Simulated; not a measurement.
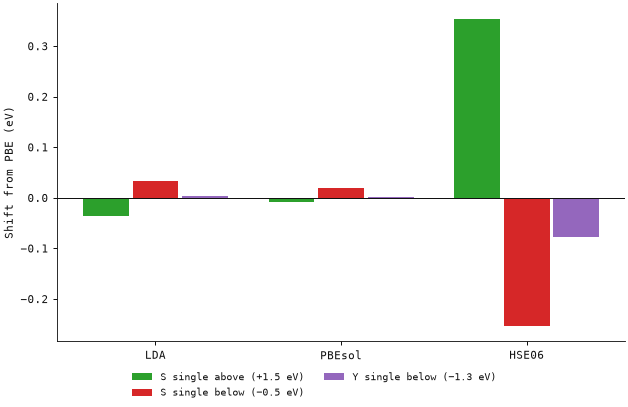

Levels near the Fermi level of HgTe, space group Cmcm, 4 atoms in the primitive cell (a = 4.58 Å, b = 4.58 Å, c = 5.80 Å, α = 90.00°, β = 90.00°, γ = 98.40°), a metal, by four methods on one cell, as shifts from PBE. Each level is counted from the Fermi level of its run and named by k point, degeneracy (spin aside) and side; the legend gives its PBE energy. In reduced coordinates of the cell that was run, S is (0, 0.5, 0) and Y is (−0.5, 0.5, 0).

Question: Which method departs most from PBE, and how?

Answer: HSE06: it moves S single above by +0.35 eV, S single below by −0.25 eV and Y single below by −0.08 eV. Exact exchange pushes filled levels down from the Fermi level and so widens the occupied bands. At these levels the other methods stay within 0.04 eV of PBE.

| method | S single above (eV) | S single below (eV) | Y single below (eV) |
| --- | --- | --- | --- |
| LDA | 1.47 | −0.43 | −1.33 |
| PBE | 1.51 | −0.46 | −1.34 |
| PBEsol | 1.50 | −0.44 | −1.33 |
| HSE06 | 1.86 | −0.71 | −1.42 |

Settings. LDA: built-in PAW, 6×6×5 k mesh, 420 eV cutoff, Fermi-Dirac smearing of 0.05 eV. PBE: built-in PAW, 6×6×5 k mesh, 420 eV cutoff, Fermi-Dirac smearing of 0.05 eV. PBEsol: built-in PAW, 6×6×4 k mesh in the self-consistent step, 420 eV cutoff, Fermi-Dirac smearing of 0.05 eV. HSE06: built-in PAW, 4×4×4 k mesh, 420 eV cutoff, Fermi-Dirac smearing of 0.05 eV. No run carries moments or holds spin-orbit coupling.

Spin-orbit coupling is left out, which matters for Hg and Te. The usual form of HgTe is zincblende. LDA, PBEsol and HSE06: the PAW data sets were made with another functional. PBEsol: the k mesh is thin for a metal, so its Fermi level is uncertain. HSE06: the k mesh is thin for exact exchange. The meshes or smearings differ, which moves the Fermi levels.

Run times: 4 timed runs behind this (inputs of 4 atoms) needed 3.8 to 93 s of wall time each, on 2 threads of various AMD EPYC and Arm Neoverse processors, plus one NVIDIA H100 GPU for one of the runs. Among them: PBE single point, 3.8 s on 2 threads; LDA band structure, 21 s on 2 threads; HSE06 band structure, 93 s on one NVIDIA H100 GPU, with 2 threads. Each time covers all that its run computed. The hosts were shared with other jobs. The program was a development build.
